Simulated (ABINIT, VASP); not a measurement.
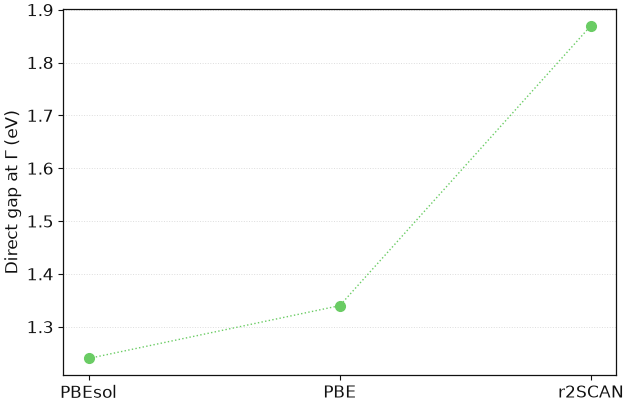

Direct gap at Γ, by several methods on one cell of corundum-type In₂O₃, space group R-3c (No. 167), 10 atoms in the primitive cell; a = 5.487 Å, c = 14.510 Å (hexagonal axes). All runs are without spin-orbit coupling and carry no moments. The cell is at 9 GPa in PBE. In some of the methods the smallest gap is indirect or lies off these points.

**How do the methods rank at Γ?**

From low to high: PBEsol 1.24, PBE 1.34, r2SCAN 1.87 eV.

| method | program | Γ (eV) |
| --- | --- | --- |
| PBEsol | VASP | 1.24 |
| PBE | VASP | 1.34 |
| r2SCAN | ABINIT | 1.87 |

Settings. PBEsol: VASP PAW PBE potentials, release 64 (In_d, O), 5×5×5 k mesh, 520 eV cutoff, Gaussian smearing of 0.02 eV (VASP). PBE: VASP PAW PBE potentials, release 64 (In_d, O_h), 7×7×7 k mesh, 1400 eV cutoff, Gaussian smearing of 0.05 eV (VASP 6.6.1). r2SCAN: JTH PAW PBE v2.0, 4×4×4 k mesh, 762 eV cutoff, Fermi-Dirac smearing of 0.05 eV (ABINIT).

These are three of the 4 methods that were run on this cell. The runs come from different programs and meshes, which adds differences of its own. LDA, GGA and most meta-GGA functionals understate gaps. The usual form of In2O3 is bixbyite. PBEsol and r2SCAN: the PAW data sets were made with another functional. Over all k points computed the smallest gap is 1.19 eV in PBEsol and 1.30 eV in PBE, and a mesh with an odd division can miss a smaller one.

Wall times: r2SCAN band structure in ABINIT, 6.6 min on 4 MPI ranks. Between them, the runs used 1 to 4 MPI ranks of various AMD EPYC, Arm Neoverse and Intel Xeon processors. Each time covers all that its run computed. The hosts were shared with other jobs.
